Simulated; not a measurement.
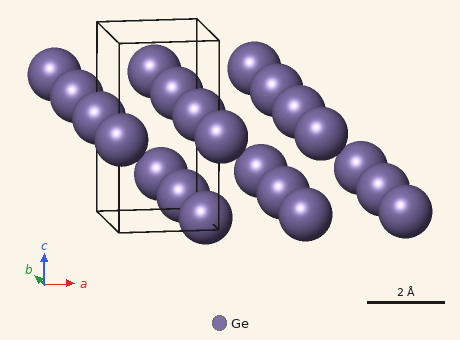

Solid Ge (set up in P-1), before the relaxation. The picture is a spheres-only view of the cell of the calculation, repeated 3 × 3 × 1 with one cell outlined, seen slightly off an axis.

Case: all atoms moved at random, sigma 0.1 Å for each component, cell strained at random, sigma 0.01; relaxed back.

Theory: DFT PBEsol, scalar-relativistic, plane waves, PAW.

The input:
```yaml
crystal:
  lattice:
    - [-0.0459885578, 0.0099959818, -2.666225217]
    - [2.7733763363, 0.0089436615, 0.0481200059]
    - [-0.0162978987, -5.0943092877, 0.0190597675]
  atoms:
    - { symbol: Ge, position: [-0.0221282367, 0.5002130015, 0.0083524732] }
    - { symbol: Ge, position: [0.0221282367, -0.0002130015, 0.4916475268] }
basis:
  ecutwfc: 420
kpoints:
  mp_grid: { grid: [12, 12, 8] }
hamiltonian:
  xc: pbesol
scf:
  occupations: { method: gaussian, width: 0.15 }
output:
  forces: true
  stress: true
  eigenvalues: true
  write_density: true
  write_potential: true
  elf: true
  volumetric_format: npy
relax:
  adjacent_minimum: "off"
  f_tol: 0.01
  max_steps: 80
  cell: { stress_tol: 0.1 }
```

Launched with:
```bash
dft run input.yaml --threads 1 --pin off --max-ram 2560MiB --backend cpu --events-out ev --progress --plain --runs-dir out
```

Question: Where does the relaxation end?

Answer: The largest moves relative to the cell, 0.080 Å, are those of Ge1 and Ge2. Ge1 goes along [3 2 −1]. The volume changes by −2.1 %, with a 2.667 → 2.643 Å (−0.9 %), b 2.774 → 2.828 Å (+2.0 %), c 5.094 → 4.929 Å (−3.3 %), α 90.4° → 90.0°, β 90.4° → 90.0°, γ 92.0° → 90.0°. Some distances before and after: Ge1–Ge2 2.984 → 2.805 Å, Ge1–Ge2 (another image) 2.973 → 2.880 Å, Ge1–Ge1 2.774 → 2.828 Å, Ge1–Ge2 (another image) 2.838 → 2.879 Å. The space group (tolerance 0.01 Å) goes from P-1 (No. 2) to Pmma (No. 51). The energy falls by 19.6 meV per atom in 11 accepted moves (14 points after the start). Largest force component: 0.19 eV/Å at the start, 0.00032 eV/Å at the end. Pressure: −1.20 GPa at the start and −0.03 GPa at the end. The line search rejected the trial steps at points 9, 10 of the run, counted from 0. The SCF was repeated once at an unchanged geometry on a basis and grid sized afresh for the cell, which shifted the energy by 0.1 meV per atom at most. Cost: 6.2 min on 1 thread of Oxide Virtual Turin-like Processor (Zen 5) (shared host), peak memory 0.66 GiB.

The end point in the same view:

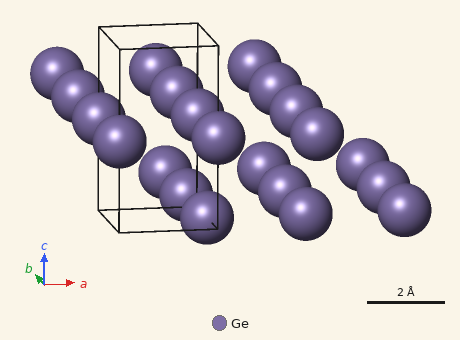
